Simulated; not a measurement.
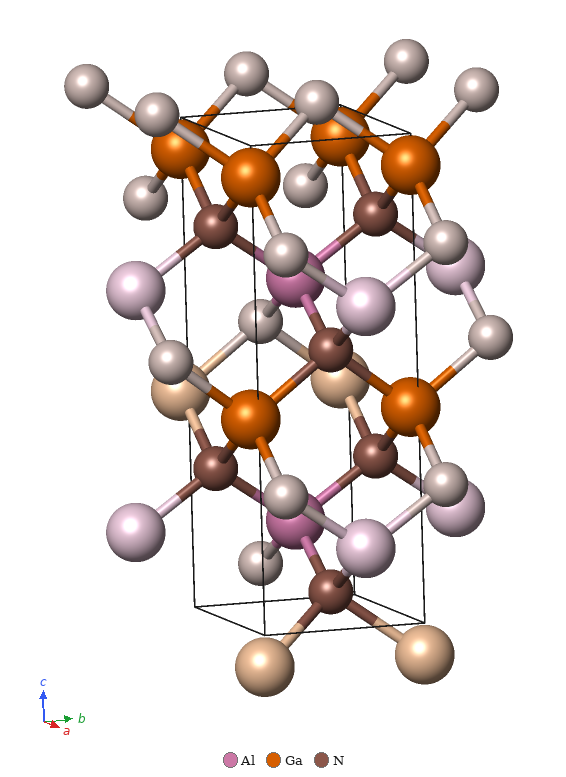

Drawn in the ball-and-stick manner and seen slightly off an axis. Thin lines show the conventional unit cell, with boundary atoms drawn in all their periodic places. Bonds that leave the box are completed with the atoms at their other ends, in fainter colours.

Cell constants: a = 3.14 Å, b = 3.14 Å, c = 8.87 Å, α = 90.00°, β = 94.06°, γ = 90.00°.

Sticks join Al–N up to 2.38 Å, Ga–N up to 2.46 Å (cut-off distances).

### Formula?

AlGaN$_{2}$. The cell holds 2 Al, 2 Ga, 4 N, counting shared atoms by their share.

### Which space group does it belong to?

Pm (No. 6).

### What are the neighbours of Ga?

Each Ga has four N at about 2.0 Å.

### Describe the connectivity.

The bonds build a three-dimensional framework.

The initial geometry was a structure listed in the Materials Project. The cell was then strained or its atoms displaced on purpose. The program was used for an electronic-structure calculation on it.

At this level of theory the run's own cell isn't at rest (force components up to 2.4 eV/Å), so its distances can differ from those at equilibrium, the more so the softer the solid.

The r2SCAN single point behind this (8 atoms in its input) took 17 s (wall time) on 2 threads of Arm Neoverse V1, with a peak memory of 0.52 GiB. The command was `dft run input.yaml --threads 2 --pin off --max-ram 5120MiB --backend cpu --events-out ev --progress --plain --runs-dir out`. The host was shared with other jobs. The program was a development build.
